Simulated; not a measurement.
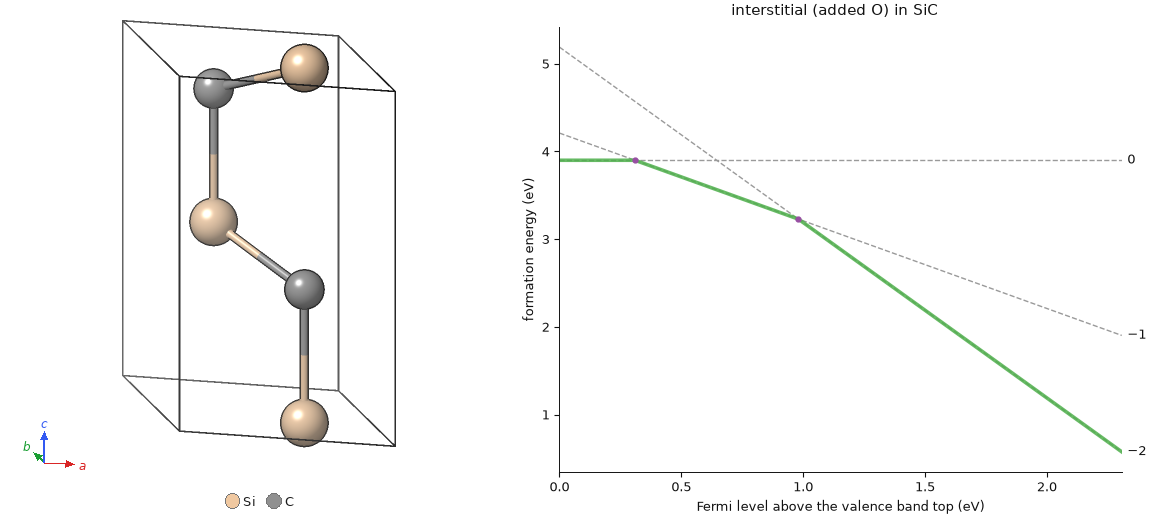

The plot gives the computed formation energy of each charge state against the Fermi level for interstitial (added O) in SiC. The thick line follows the lowest charge state; the axis spans the host's computed gap. The cell is drawn beside the plot.

Cell as given: a = 3.092 Å, b = 3.092 Å, c = 5.074 Å, α = 90.00°, β = 90.00°, γ = 120.00°; 4 atoms.

Calculation: charge states of a point defect in a periodic supercell, each relaxed, energies over the elements' standard states with the Fermi level at the host's valence band top, point-charge and potential alignment terms added, no band filling term, levels over that top; plane waves with PAW datasets; energies extrapolated to zero smearing. Level: PBE, allowed.

host atoms in supercell 16; wave cutoff 420 eV; k mesh 2×2×2; occupations Gaussian; smearing width 0.01 eV; k shift (0, 0, 0) (mesh steps); start displacement 0 Å; defect kind interstitial; removed element none; added element O; defect place (0, 0, 0.1667) (fraction of the host cell vector); host gap 2.307 eV; static dielectric xx yy zz (10.21, 10.21, 11.38).

Where do the charge transition levels lie?

Answer. The stable charge changes at 0.31 eV (0/−1) and 0.98 eV (−1/−2) above the valence band top.

Which charge is stable in p-type, intrinsic and n-type conditions?

Answer. Of the charges run, the lowest is 0 at the valence band top, −2 at mid-gap and −2 at the conduction band bottom, 2.31 eV higher.

What is the formation energy at mid-gap?

Answer. With the Fermi level at mid-gap the formation energy is 2.9 eV against the elements' standard states.

Keep in mind: charged cell in a neutralising background; coarse k mesh; fractional moment from partly filled bands; narrow smearing for a metal; no spin polarisation, a magnetic state may lie lower; potential alignment in doubt; small supercell; symmetry that the supercell leaves at the site kept.

Wall times: PBE single point (16 atoms), 0.57 s on 4 threads of Intel Xeon Gold 6455B (Sapphire Rapids); PBE relaxation (3 runs, 17 atoms), 3.6 to 11 s each on 4 threads of Arm Neoverse V1. Launch command of the longest: `dft run input.yaml --threads 4 --pin off --max-ram 10240MiB --backend cpu --events-out ev --progress --plain --runs-dir out`. This isn't a like-for-like benchmark. The machines were shared, and the program was a development build.
